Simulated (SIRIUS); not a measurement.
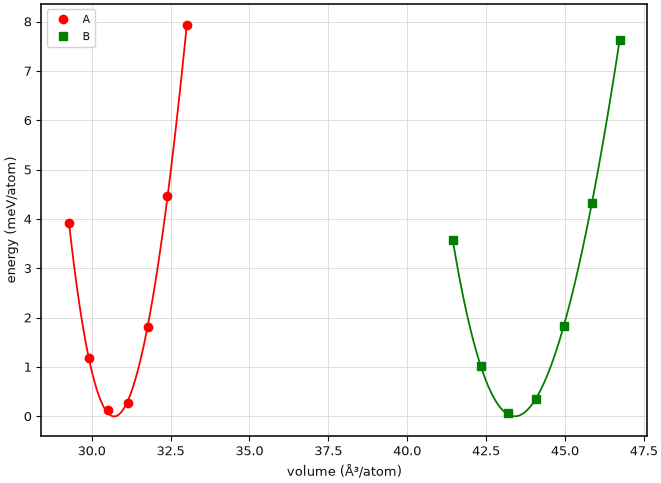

The figure compares two calculations of the energy against volume, each curve from its own zero. The first is for KCl, space group Fm-3m (No. 225).

The cell holds 2 atoms.

Computed with SIRIUS 7.12.0: all-electron LAPW DFT, no spin polarisation; energies at scaled volumes of the given cell, shape and fractions fixed, counted from the fit's minimum, third-order Birch-Murnaghan fit. Level: WC.

```json
{"setting": "k mesh", "value": "7×7×7"}
{"setting": "occupations", "value": "Fermi–Dirac"}
{"setting": "smearing width", "value": "0.05 eV"}
{"setting": "potentials", "value": "all electron FP LAPW"}
{"setting": "program settings", "value": "basis apw+lo standard, gk cutoff 3.41 1/bohr, pw cutoff 20 1/bohr"}
```

In the second, Cl is replaced by I on all its sites, which gives KI in the same structure.

> Which of A and B is the second calculation, and what did the change do?

B. The equilibrium volume rises from 30.71 to 43.41 Å³/atom (+41 %) and the bulk modulus falls from 17.1 to 11.5 GPa (−33 %).

V0 and the bulk modulus come from third-order Birch–Murnaghan fits.

Time and hardware: of two timed runs behind this (WC equation of state; inputs of 2 atoms), the shorter took 4 min of wall time and the longer 6.3 min, on one thread of Arm Neoverse V2. The hosts were shared with other jobs.
